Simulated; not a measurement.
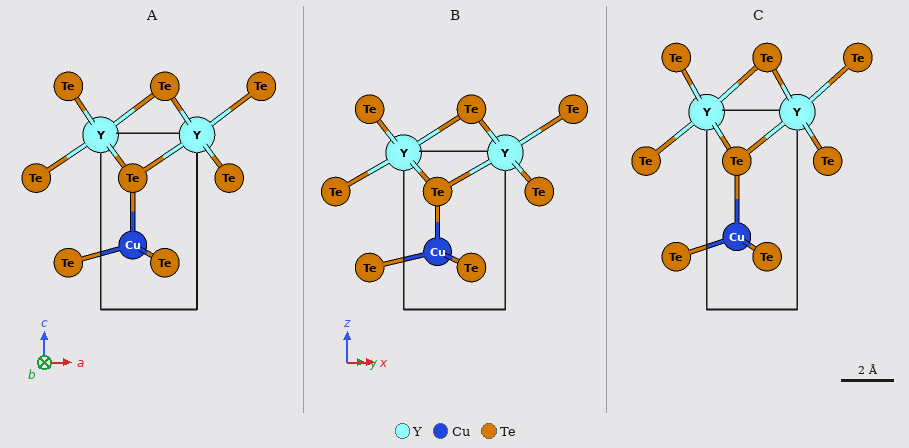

Energy scan for crystalline YCuTe$_{2}$ (P3m1), in which the ratio of the cell's length along z to its lengths across, counted as 1 for the reference, is changed at fixed volume (a c/a path), with the atoms kept at their fractional coordinates. x, y and z are the Cartesian axes of the input. Style: ball-and-stick. Shown: the cell of the calculation, along the b axis.

Method: DFT PBE, scalar-relativistic, plane waves, PAW. Set-up: plane-wave cutoff 420 eV; k-point mesh 12 × 12 × 6; occupations gaussian; smearing width 0.05 eV; no spin polarisation. Energies (free energies at the smearing named) are counted from the cell as listed in its source, which wasn't relaxed.

Order these geometries by energy, lowest first.

Lowest first: A (the relative ratio 1.00, 0.0 meV/atom), B (the relative ratio 0.85, 113.7 meV/atom), C (the relative ratio 1.20, 127.0 meV/atom). Over the whole scan: of the computed points the lowest is at the relative ratio 1.00, 0.0 meV/atom. The distortion keeps the space group P3m1. At the relative ratio 1.20 the cell of the drawing goes a 4.358 → 4.101 Å, b 4.358 → 4.101 Å, c 6.901 → 7.792 Å. The band gap on the mesh, 0.58 eV in the reference, closes at 1.20.

Cost: 6 of the runs behind this (PBE single point; inputs of 4 atoms) needed 13 to 16 s of wall time each (median 15 s), on one thread (processor not recorded). The program was a development build.
